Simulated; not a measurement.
```xyz
3
Lattice="2.8566 0.0000 0.0000 -1.4283 2.4739 0.0000 0.0000 0.0000 4.6014" Properties=species:S:1:pos:R:3 pbc="T T T"
Mn    0.0000    0.0000    2.3007
O     0.0000    1.6493    3.2499
O     1.4283    0.8246    1.3515
```

Space group P-3m1; a structure from a database of computed crystals, not necessarily the ambient phase; not relaxed (largest force 0.6 eV/Å); computed pressure about −9 GPa in this cell; spin-polarised.

Level of theory: Kohn-Sham DFT of a periodic cell, LDA, built-in PAW.

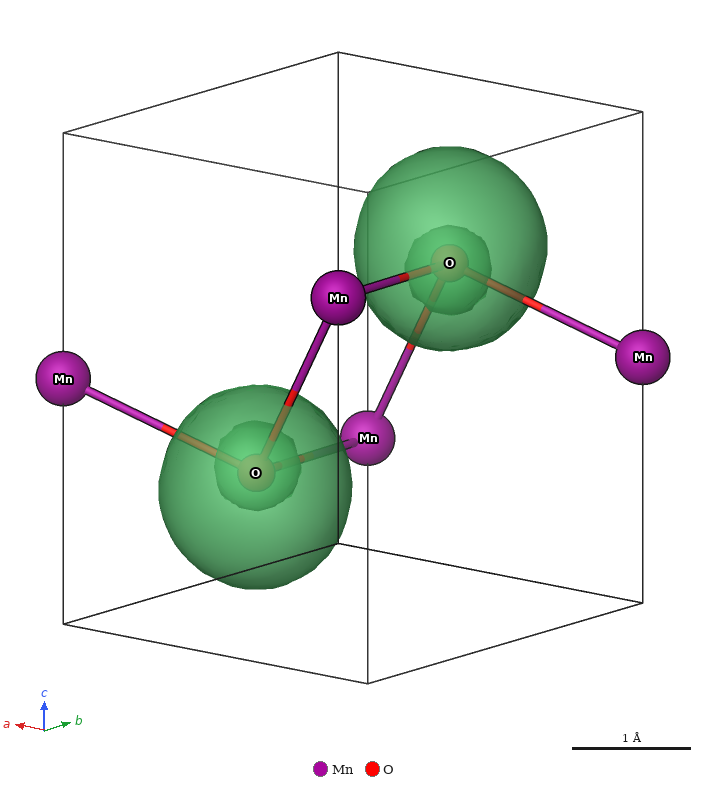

MnO₂. Isosurface of the ELF at 0.7 (green), seen at an oblique angle. Only the valence region is drawn (cores and ρ < 0.01 e/Å³ removed). Sticks mark near contacts.

### What do the ELF domains correspond to?

At this value the surface marks out two regions wrapped around O (the valence shell of each), counted in one cell of 3 atoms. Regions shared between cells count once.

Values along the shortest contacts:
Mn–O (1.90 Å): the ELF peaks at about 0.80 in the valence shell of O, 0.6 Å from its nucleus, and is about 0.25 at the midpoint; no shared electron pair shows on this line.

### How are the moments arranged in this solution?

Parallel moments, as they must be, since the calculation's own cell holds one magnetic site; site moments Mn: +2.5 μB in one cell of 3 atoms, with smaller moments on O (up to +0.06 μB).

Cost: the LDA single point behind this (3 atoms in its input) took 4.5 s of wall time on 2 threads of Arm Neoverse V2, with a peak memory of 0.37 GiB. Launch command: `dft run input.yaml --threads 2 --pin off --max-ram 5632MiB --backend cpu --events-out ev --progress --plain --runs-dir out`. The host was shared, and the program was a development build.
